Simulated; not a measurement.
```cif
data_structure
_symmetry_space_group_name_H-M 'P 1'
_symmetry_Int_Tables_number 1
_cell_length_a 3.9200
_cell_length_b 3.9200
_cell_length_c 5.4100
_cell_angle_alpha 90.000
_cell_angle_beta 90.000
_cell_angle_gamma 120.000
_cell_volume 71.99
loop_
_atom_site_label
_atom_site_type_symbol
_atom_site_fract_x
_atom_site_fract_y
_atom_site_fract_z
_atom_site_occupancy
Te1 Te 0.33333 0.66667 0.25000 1
Te2 Te 0.66667 0.33333 0.75000 1
Rh1 Rh 0.00000 0.00000 0.00000 1
```

Space group P-3m1; not relaxed (largest force 0.3 eV/Å); the calculation finds a residual pressure of about 4 GPa at this fixed cell. Spin-orbit coupling, left out here, splits and shifts the levels of such heavy elements, by tenths of an eV up to several eV.

All numbers below come from an electronic-structure code, DFT PBE, scalar-relativistic, plane waves, PAW.

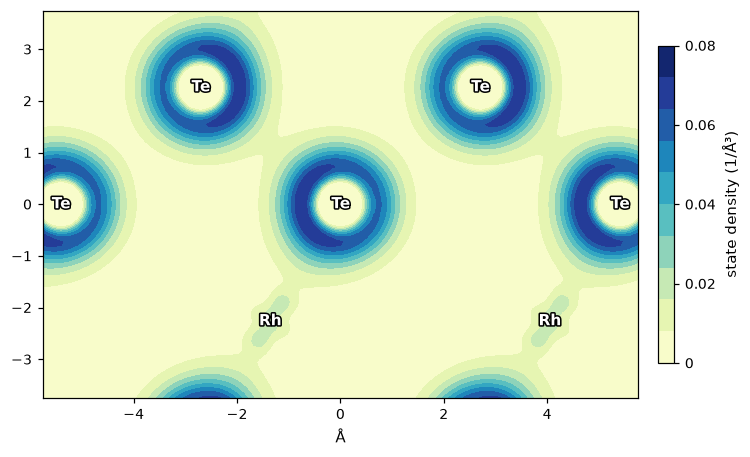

Te2Rh. Density of the Kohn–Sham states from −13.3 to −10.2 eV about the Fermi level (a separate group of bands), scaled to one electron a cell: a map on the (110) plane of the conventional cell.

Core electrons are frozen (PAW), so the fields are smoothed inside the atomic spheres.

Q: Which atoms and orbitals make up these states?

A: Löwdin projections on the PAW files' atomic orbitals give Te 5s (85 %).
In space (atomic cells sized by Bader volumes) the density divides as Te about 90 % and Rh about 10 %.
The group holds 4 electrons when full, in the cell of the calculation (3 atoms).

Run time: 5.2 s on 1 thread of Arm Neoverse V2 (shared host), peak memory 0.39 GiB.
